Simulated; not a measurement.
**Geometry relaxation of Al5Ga2N8 (part 1 of 2)**

System: Al5Ga2N8 (defect cell, 15 atoms in the cell).
Method: DFT PBEsol, scalar-relativistic, plane waves, PAW, no spin polarisation.

The structure derives from a Materials Project entry. It belongs to a series of runs on one base structure; here: Al vacancy, atoms relaxed.

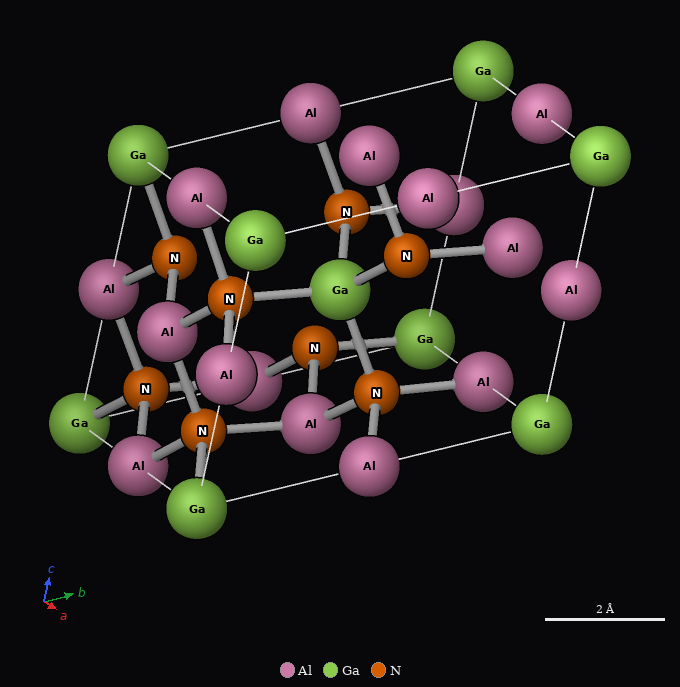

Figure 1. The structure as given in the input (ball-and-stick view of the cell of the calculation, seen slightly off an axis).

Summary

| quantity | value |
| --- | --- |
| outcome | converged |
| electrons treated | 81 |
| free energy | −13147.3316 eV |
| Fermi energy | 6.901 eV |
| gap on the k-point mesh | none (metallic) |
| pressure | 2.21 GPa |
| final volume | 171.18 Å³ |
| largest force (length of the vector) at the end | 0.009 eV/Å |
| hardware | 4 threads of Arm Neoverse V1, 24 GiB of memory available, shared host |
| wall time | 20 s (CPU time 77 s) |
| peak memory | 0.59 GiB |

The program warns: the SCF threshold is looser than advised for the printed stress. The cell holds an odd number of electrons but the run has no spin polarisation.

Input
```yaml
crystal:
  lattice:
    - [-4.4069948372, 4.4069948372, 0.0]
    - [0.0, 4.4069948372, -4.4069948372]
    - [-4.4069948372, 0.0, -4.4069948372]
  atoms:
    - { symbol: Al, position: [0.5, 0.0, 0.0] }
    - { symbol: Al, position: [0.5, 0.5, 0.0] }
    - { symbol: Al, position: [0.0, 0.0, 0.5] }
    - { symbol: Al, position: [0.5, 0.0, 0.5] }
    - { symbol: Al, position: [0.0, 0.5, 0.0] }
    - { symbol: Ga, position: [0.5, 0.5, 0.5] }
    - { symbol: Ga, position: [0.0, 0.0, 0.0] }
    - { symbol: "N", position: [0.6276461415, 0.1170615756, 0.6276461415] }
    - { symbol: "N", position: [0.1276461415, 0.6170615756, 0.1276461415] }
    - { symbol: "N", position: [0.6276461415, 0.6276461415, 0.6276461415] }
    - { symbol: "N", position: [0.1276461415, 0.1276461415, 0.1276461415] }
    - { symbol: "N", position: [0.1170615756, 0.6276461415, 0.6276461415] }
    - { symbol: "N", position: [0.6170615756, 0.1276461415, 0.1276461415] }
    - { symbol: "N", position: [0.6276461415, 0.6276461415, 0.1170615756] }
    - { symbol: "N", position: [0.1276461415, 0.1276461415, 0.6170615756] }
basis:
  ecutwfc: 420
kpoints:
  mp_grid: { grid: [4, 4, 4] }
hamiltonian:
  xc: pbesol
scf:
  occupations: { method: gaussian, width: 0.05 }
output:
  forces: true
  stress: true
  eigenvalues: true
  write_density: true
  write_potential: true
  elf: true
  volumetric_format: npy
relax:
  adjacent_minimum: "off"
  f_tol: 0.02
  max_steps: 50
```

Launched with:
```bash
dft run input.yaml --threads 4 --pin off --max-ram 9216MiB --backend cpu --events-out ev --progress --plain --runs-dir out
```

The program's output
```
Warning: output.stress: scf.convergence.dr2_threshold = 1e-7 eV (the SCF's general default) is looser than the 1.5e-9 eV advised for a printed stress (1e-10 eV for each atom of the cell: 15). What an SCF threshold leaves in a stress goes as its square root, and in the free energy as the threshold itself, and one threshold admits the most on a small cell: of the crystals measured, under no hybrid functional and no lock of the moments, on runs that ended without the residual-converged pass, on stresses that held no estimate of that error, the worst erred by over 100 MPa in a component at 1e-7 eV an atom and by under 5 at 1e-10. Every solve of this run answers to scf.convergence.dr2_threshold, and the tensor of one is reported: a single SCF on the reported geometry and on this run's grids (its basis.xc_grid and basis.ecutrho_ratio typed), with scf.convergence.dr2_threshold at 1.5e-9 eV or tighter, prints it and tightens no other solve. Else set scf.convergence.dr2_threshold to 1.5e-9 eV or tighter. The threshold is an SCF's pass mark: one that does not reach it within its budget of iterations ends unconverged, or closes short of it on a stop that the run arms, and scf.convergence.dr2_threshold's page says what that costs each kind of run
Engine: dft, aarch64-unknown-linux-gnu
Pseudopotentials: kind: paw
Pseudopotential: Al, paw, valence charge 3, recommended cutoff 420 eV (normal), Al.paw
Pseudopotential: Ga, paw, valence charge 13, recommended cutoff 420 eV (normal), Ga.paw
Pseudopotential: N, paw, valence charge 5, recommended cutoff 420 eV (normal), N.paw
Functional definition: PBEsol
  exchange = pbesol_x
  correlation = pbesol_c
Crystal: 15 atoms, lattice volume = 171.182 Å³
Basis set: ecut = 420 eV, 3383 PW (Γ), exchange–correlation on 90×90×90 points (8 copies of the dense FFT grid, shifted against one another)
Bands: 56, of which v1, the nominal top of the filled ones, is band 41 counted from 1 (40 counted from 0)
Symmetry: 8 space group operations
Space group: I-4m2 (ITA 119), of the structure as read, at distance tolerance 5.6e-5 Å
k-points: 13 of 64 (time reversal used)
Non-local potential: Al, projectors of the file, l = 0: 2, l = 1: 2, l = 2: 1
Non-local potential: Ga, projectors of the file, l = 0: 2, l = 1: 2, l = 2: 3, l = 3: 1
Non-local potential: N, projectors of the file, l = 0: 2, l = 1: 2, l = 2: 1
PAW form: soft (Blöchl's): semilocal exchange-correlation on the pseudo side does not see the compensation charge
PAW frozen core: Al, regenerated for the run's functional, and the local potential with it (the file was generated under x = pbe(κ = 0.804, μ = 0.2195149727645171), c = pbe(β = 0.06672455060314922))
PAW frozen core: Ga, regenerated for the run's functional, and the local potential with it (the file was generated under x = pbe(κ = 0.804, μ = 0.2195149727645171), c = pbe(β = 0.06672455060314922))
PAW frozen core: N, regenerated for the run's functional, and the local potential with it (the file was generated under x = pbe(κ = 0.804, μ = 0.2195149727645171), c = pbe(β = 0.06672455060314922))
PAW one-centre angular grid: Al, 110 points (default); XC on 64 Gauss nodes
PAW one-centre angular grid: Ga, 590 points (default); XC on 64 Gauss nodes
PAW one-centre angular grid: N, 110 points (default); XC on 64 Gauss nodes
Initial density: superposition of atomic densities (neutral atoms: chi_scale 0, normalization atom), corrected by the library's trained network
Initial wavefunctions: pseudopotential atomic-orbital guess
Functional: x = pbesol(κ = 0.804, μ = 0.12345679012345678), c = pbesol(β = 0.046)
SCF iter   1: F=—  HF=-13146.758165 eV  |F-HF|=—  |Δ(HF+E_count)|=         —  Δρ=1.19e-2  dr2=3.04e-1  ethr=1.77e-3  ⟨swp⟩=6.2  Hψ=3093  notcnv=0  defer=54
preconditioner: auto → Kerker (q_TF=auto, 2.408 Å⁻¹)  [metal: Δε(μ)=0.040 eV  Ē_g=14.059 eV  σ=0.050 eV  W_gap=0.42  n_scr=50 (ndim 8)  ℏωp=25.5 eV  f_vac=0.000  D(μ)=10.54/eV (n_scr^D=112)]
SCF iter   2: F=—  HF=-13146.696004 eV  |F-HF|=—  |Δ(HF+E_count)|=   6.22e-2  Δρ=5.21e-3  dr2=8.93e-2  ethr=3.76e-4  ⟨swp⟩=2.0  Hψ=931  notcnv=0  defer=107
SCF iter   3: F=—  HF=-13146.674633 eV  |F-HF|=—  |Δ(HF+E_count)|=   2.14e-2  Δρ=1.53e-3  dr2=1.13e-2  ethr=1.10e-4  ⟨swp⟩=2.1  Hψ=978  notcnv=0  defer=107
SCF iter   4: F=—  HF=-13146.672323 eV  |F-HF|=—  |Δ(HF+E_count)|=   2.31e-3  Δρ=1.12e-3  dr2=2.90e-3  ethr=1.40e-5  ⟨swp⟩=2.3  Hψ=1116  notcnv=0  defer=107
SCF iter   5: F=—  HF=-13146.670513 eV  |F-HF|=—  |Δ(HF+E_count)|=   1.81e-3  Δρ=4.16e-4  dr2=4.44e-4  ethr=3.58e-6  ⟨swp⟩=2.0  Hψ=1140  notcnv=0  defer=107
SCF iter   6: F=—  HF=-13146.670441 eV  |F-HF|=—  |Δ(HF+E_count)|=   7.15e-5  Δρ=2.04e-4  dr2=8.33e-5  ethr=5.48e-7  ⟨swp⟩=3.0  Hψ=1233  notcnv=0  defer=107
SCF iter   7: F=-13146.670425 eV  HF=-13146.670426 eV  |F-HF|=1.65e-6  |Δ(HF+E_count)|=   1.49e-5  Δρ=3.89e-5  dr2=5.25e-6  ethr=1.23e-8  ⟨swp⟩=18.9  Hψ=6532  notcnv=0
SCF 1 converged in 7 iterations: F = -13146.670425 eV  dr2 = 5.25e-6
  greatest PAW one-centre occupation: 0.996 electrons in one spin orbital (limit 2), on the Ga atom at site 6 (counted from 0), in its partial waves of l = 2
relax step   1: F+E_penalty+E_count = -13146.67042468 eV  Δ(F+E_penalty+E_count) = +0.000e0 eV  max|allowed force component| = 8.818e-1 eV/Å  Δτ_max = 0.0000 Å  (7 SCF iters, dr2 threshold 1.00e-5 eV, accepted)
Initial density: handed on by an earlier stage of this run
Initial wavefunctions: those handed on with the density
iter 1 solved again at ethr=1.65e-4 eV; its pass at ethr=3.10e-3 eV (dr2=1.34e-1 eV) is discarded
SCF iter   1: F=—  HF=-13147.240442 eV  |F-HF|=—  |Δ(HF+E_count)|=         —  Δρ=1.40e-2  dr2=1.36e-1  ethr=1.65e-4  ⟨swp⟩=1.0  Hψ=2633  notcnv=0  defer=106
preconditioner: auto → Kerker (q_TF=auto, 2.408 Å⁻¹)  [metal: Δε(μ)=0.024 eV  Ē_g=14.195 eV  σ=0.050 eV  W_gap=0.27  n_scr=50 (ndim 8)  ℏωp=25.5 eV  f_vac=0.000  D(μ)=9.86/eV (n_scr^D=112)]
SCF iter   2: F=—  HF=-13147.216529 eV  |F-HF|=—  |Δ(HF+E_count)|=   2.39e-2  Δρ=7.04e-3  dr2=4.39e-2  ethr=1.65e-4  ⟨swp⟩=1.8  Hψ=643  notcnv=0  defer=106
SCF iter   3: F=—  HF=-13147.206883 eV  |F-HF|=—  |Δ(HF+E_count)|=   9.65e-3  Δρ=9.49e-4  dr2=4.10e-3  ethr=5.42e-5  ⟨swp⟩=2.0  Hψ=903  notcnv=0  defer=106
SCF iter   4: F=—  HF=-13147.205900 eV  |F-HF|=—  |Δ(HF+E_count)|=   9.83e-4  Δρ=5.09e-4  dr2=7.70e-4  ethr=5.06e-6  ⟨swp⟩=2.2  Hψ=1077  notcnv=0  defer=106
SCF iter   5: F=—  HF=-13147.205562 eV  |F-HF|=—  |Δ(HF+E_count)|=   3.38e-4  Δρ=2.74e-4  dr2=2.53e-4  ethr=9.50e-7  ⟨swp⟩=2.1  Hψ=1120  notcnv=0  defer=106
SCF iter   6: F=-13147.205445 eV  HF=-13147.205473 eV  |F-HF|=2.75e-5  |Δ(HF+E_count)|=   8.95e-5  Δρ=9.10e-5  dr2=4.11e-5  ethr=6.00e-8  ⟨swp⟩=19.6  Hψ=6902  notcnv=0
SCF 2 converged in 6 iterations: F = -13147.205445 eV  dr2 = 4.11e-5
  greatest PAW one-centre occupation: 0.996 electrons in one spin orbital (limit 2), on the Ga atom at site 5 (counted from 0), in its partial waves of l = 2
relax step   2: F+E_penalty+E_count = -13147.20544546 eV  Δ(F+E_penalty+E_count) = -5.350e-1 eV  max|allowed force component| = 4.875e-1 eV/Å  Δτ_max = 0.1040 Å  (6 SCF iters, dr2 threshold 4.86e-5 eV, accepted)
SCF iter   1: F=—  HF=-13147.366435 eV  |F-HF|=—  |Δ(HF+E_count)|=         —  Δρ=1.31e-2  dr2=1.49e-1  ethr=1.18e-3  ⟨swp⟩=4.0  Hψ=1825  notcnv=0  defer=106
preconditioner: auto → Kerker (q_TF=auto, 2.408 Å⁻¹)  [metal: Δε(μ)=0.036 eV  Ē_g=14.229 eV  σ=0.050 eV  W_gap=0.39  n_scr=50 (ndim 8)  ℏωp=25.5 eV  f_vac=0.001  D(μ)=7.62/eV (n_scr^D=58)]
SCF iter   2: F=—  HF=-13147.338678 eV  |F-HF|=—  |Δ(HF+E_count)|=   2.78e-2  Δρ=6.55e-3  dr2=4.84e-2  ethr=1.84e-4  ⟨swp⟩=2.0  Hψ=900  notcnv=0  defer=106
SCF iter   3: F=—  HF=-13147.327257 eV  |F-HF|=—  |Δ(HF+E_count)|=   1.14e-2  Δρ=9.02e-4  dr2=3.12e-3  ethr=5.97e-5  ⟨swp⟩=2.0  Hψ=942  notcnv=0  defer=106
SCF iter   4: F=—  HF=-13147.326388 eV  |F-HF|=—  |Δ(HF+E_count)|=   8.68e-4  Δρ=3.06e-4  dr2=3.86e-4  ethr=3.86e-6  ⟨swp⟩=2.5  Hψ=1032  notcnv=0  defer=106
SCF iter   5: F=—  HF=-13147.326332 eV  |F-HF|=—  |Δ(HF+E_count)|=   5.63e-5  Δρ=2.15e-4  dr2=8.88e-5  ethr=4.77e-7  ⟨swp⟩=2.0  Hψ=1135  notcnv=0  defer=106
SCF iter   6: F=—  HF=-13147.326269 eV  |F-HF|=—  |Δ(HF+E_count)|=   6.28e-5  Δρ=7.96e-5  dr2=1.75e-5  ethr=1.10e-7  ⟨swp⟩=2.0  Hψ=1123  notcnv=0  defer=106
SCF iter   7: F=-13147.326261 eV  HF=-13147.326263 eV  |F-HF|=1.84e-6  |Δ(HF+E_count)|=   6.08e-6  Δρ=2.57e-5  dr2=3.24e-6  ethr=1.83e-8  ⟨swp⟩=19.0  Hψ=7203  notcnv=0
SCF 3 converged in 7 iterations: F = -13147.326261 eV  dr2 = 3.24e-6
relax step   3: F+E_penalty+E_count = -13147.32626121 eV  Δ(F+E_penalty+E_count) = -1.208e-1 eV  max|allowed force component| = 1.355e-1 eV/Å  Δτ_max = 0.0914 Å  (7 SCF iters, dr2 threshold 1.49e-5 eV, accepted)
SCF iter   1: F=—  HF=-13147.331817 eV  |F-HF|=—  |Δ(HF+E_count)|=         —  Δρ=2.24e-3  dr2=2.53e-3  ethr=4.51e-5  ⟨swp⟩=2.2  Hψ=1572  notcnv=0  defer=106
preconditioner: auto → Kerker (q_TF=auto, 2.408 Å⁻¹)  [metal: Δε(μ)=0.045 eV  Ē_g=14.201 eV  σ=0.050 eV  W_gap=0.47  n_scr=50 (ndim 8)  ℏωp=25.5 eV  f_vac=0.001  D(μ)=6.89/eV (n_scr^D=58)]
SCF iter   2: F=—  HF=-13147.331262 eV  |F-HF|=—  |Δ(HF+E_count)|=   5.55e-4  Δρ=1.15e-3  dr2=7.42e-4  ethr=3.12e-6  ⟨swp⟩=1.0  Hψ=845  notcnv=0  defer=106
SCF iter   3: F=—  HF=-13147.331201 eV  |F-HF|=—  |Δ(HF+E_count)|=   6.10e-5  Δρ=1.12e-4  dr2=3.49e-5  ethr=9.16e-7  ⟨swp⟩=2.9  Hψ=1293  notcnv=0  defer=106
SCF iter   4: F=—  HF=-13147.331197 eV  |F-HF|=—  |Δ(HF+E_count)|=   3.56e-6  Δρ=4.97e-5  dr2=6.87e-6  ethr=4.31e-8  ⟨swp⟩=2.2  Hψ=1111  notcnv=0  defer=106
SCF iter   5: F=—  HF=-13147.331194 eV  |F-HF|=—  |Δ(HF+E_count)|=   2.83e-6  Δρ=2.54e-5  dr2=3.13e-6  ethr=8.48e-9  ⟨swp⟩=2.2  Hψ=949  notcnv=0  defer=106
SCF iter   6: F=-13147.331193 eV  HF=-13147.331193 eV  |F-HF|=7.98e-7  |Δ(HF+E_count)|=   8.43e-7  Δρ=1.26e-5  dr2=1.11e-6  ethr=1.75e-9  ⟨swp⟩=15.1  Hψ=5680  notcnv=0
SCF 4 converged in 6 iterations: F = -13147.331193 eV  dr2 = 1.11e-6
relax step   4: F+E_penalty+E_count = -13147.33119258 eV  Δ(F+E_penalty+E_count) = -4.931e-3 eV  max|allowed force component| = 2.286e-2 eV/Å  Δτ_max = 0.0118 Å  (6 SCF iters, dr2 threshold 1.42e-6 eV, accepted)
SCF iter   1: F=—  HF=-13147.331743 eV  |F-HF|=—  |Δ(HF+E_count)|=         —  Δρ=1.08e-3  dr2=6.50e-4  ethr=8.10e-6  ⟨swp⟩=2.0  Hψ=1571  notcnv=0  defer=106
preconditioner: auto → Resta (q_TF=auto, 2.408 Å⁻¹)  ε∞=4.2  [insulator: Δε(μ)=0.049 eV  Ē_g=14.201 eV  σ=0.050 eV  W_gap=0.50  n_scr=50 (ndim 8)  ℏωp=25.5 eV  f_vac=0.001  D(μ)=6.53/eV (n_scr^D=58)  ε∞_Penn≈4.2]
SCF iter   2: F=—  HF=-13147.331582 eV  |F-HF|=—  |Δ(HF+E_count)|=   1.60e-4  Δρ=5.33e-4  dr2=1.66e-4  ethr=8.03e-7  ⟨swp⟩=1.0  Hψ=845  notcnv=0  defer=106
SCF iter   3: F=—  HF=-13147.331557 eV  |F-HF|=—  |Δ(HF+E_count)|=   2.53e-5  Δρ=4.50e-5  dr2=2.87e-6  ethr=2.05e-7  ⟨swp⟩=3.0  Hψ=1334  notcnv=0  defer=106
SCF iter   4: F=—  HF=-13147.331635 eV  |F-HF|=—  |Δ(HF+E_count)|=   7.77e-5  Δρ=8.64e-6  dr2=1.14e-7  ethr=3.54e-9  ⟨swp⟩=2.5  Hψ=1115  notcnv=0  defer=106
iter 5 did not close the SCF: its close was put off for the readings that it lacked (scf_convergence_deferred on its scf_iter line)
SCF iter   5: F=-13147.331635 eV  HF=-13147.331635 eV  |F-HF|=5.54e-8  |Δ(HF+E_count)|=   7.99e-9  Δρ=4.43e-6  dr2=2.50e-8  ethr=1.41e-10  ⟨swp⟩=2.0  Hψ=1145  notcnv=0  defer=106
SCF iter   6: F=-13147.331635 eV  HF=-13147.331635 eV  |F-HF|=1.05e-9  |Δ(HF+E_count)|=   1.85e-8  Δρ=1.52e-6  dr2=5.71e-9  ethr=3.08e-11  ⟨swp⟩=12.7  Hψ=4880  notcnv=0
SCF 5 converged in 6 iterations: F = -13147.331635 eV  dr2 = 5.71e-9
relax step   5: F+E_penalty+E_count = -13147.33163464 eV  Δ(F+E_penalty+E_count) = -4.421e-4 eV  max|allowed force component| = 8.626e-3 eV/Å  Δτ_max = 0.0062 Å  (6 SCF iters, accepted)
```

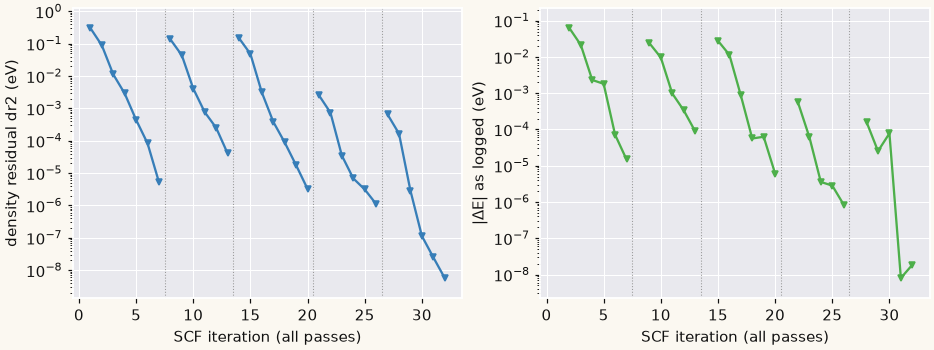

Figure 2. Convergence of the self-consistent field: density residual dr2 and size of the energy change against the SCF iteration. The dotted lines part the SCF passes of the relaxation: geometry steps, rejected trials and re-solves on a re-selected basis. The 5 passes take 6 to 7 iterations each, 32 in all.

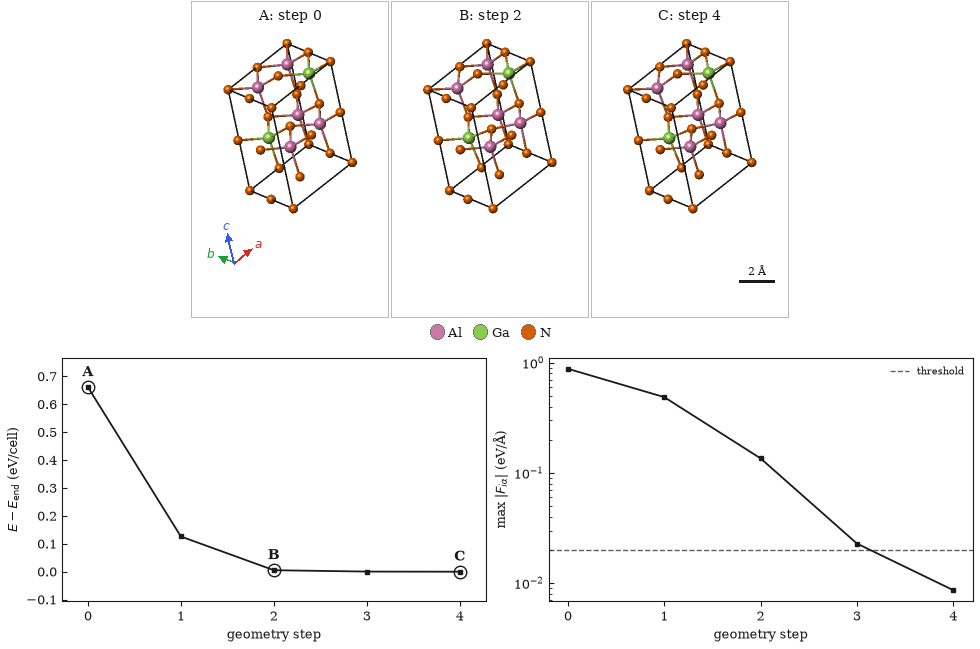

Figure 3. Frames of the relaxation (ball-and-stick view of the cell of the calculation (origin shifted), seen slightly off an axis) above the curves, on which the letters mark them (the first geometry is step 0 here and step 1 in the log).
